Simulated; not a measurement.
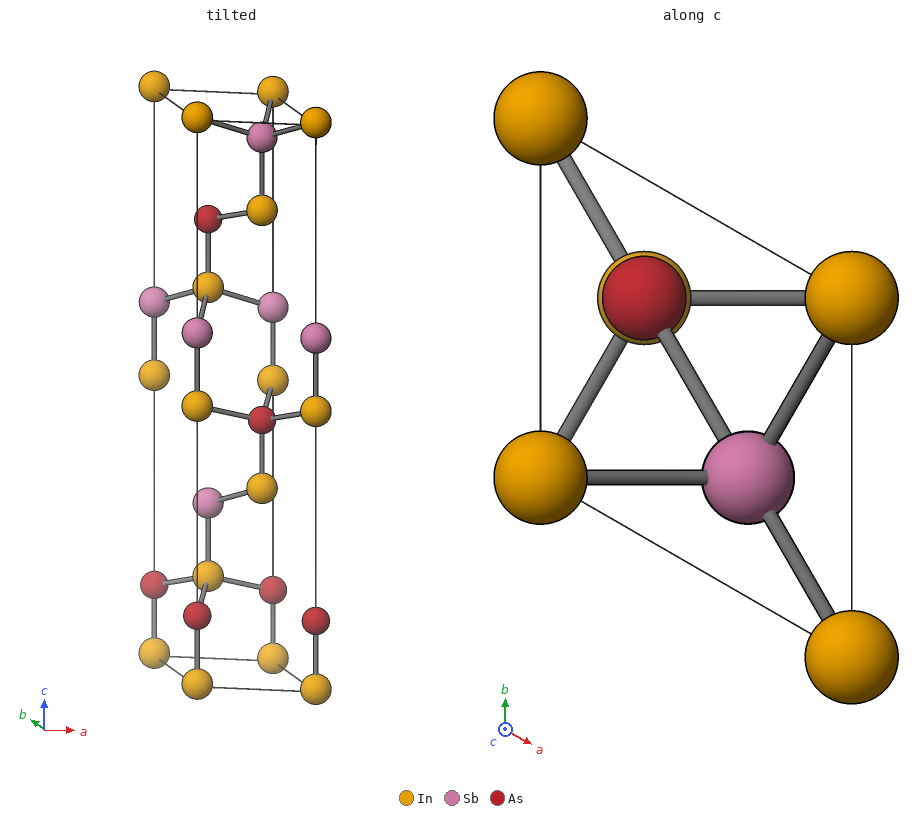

The figure gives a ball-and-stick picture of the atoms, viewed slightly off an axis and along the c axis. Thin lines show the conventional unit cell, with boundary atoms drawn in all their periodic places.

Lattice: a = 4.48 Å, b = 4.48 Å, c = 21.98 Å, α = 90.00°, β = 90.00°, γ = 120.00°.

### Formula?

In₂SbAs. The cell holds 6 In, 3 Sb, 3 As, counting shared atoms by their share.

### Which Bravais lattice does it have?

Rhombohedral (trigonal R) lattice; the crystal system is trigonal.

### Identify the space group.

R3m (No. 160), with In on 3a, In on 3a, Sb on 3a and As on 3a.

The model was built from a structure listed in the Materials Project. Earlier steps of the study, as a rule a relaxation of our own, may have changed the cell and positions, so they can lie some per cent off the listed ones. It went into a calculation with the program.

The r2SCAN single point behind this (12 atoms in its input) took 82 s of wall time on 2 threads of AMD EPYC 9R45 (Zen 5), with a peak memory of 2.6 GiB. The host was shared, so the time is rough. The program was a development build.
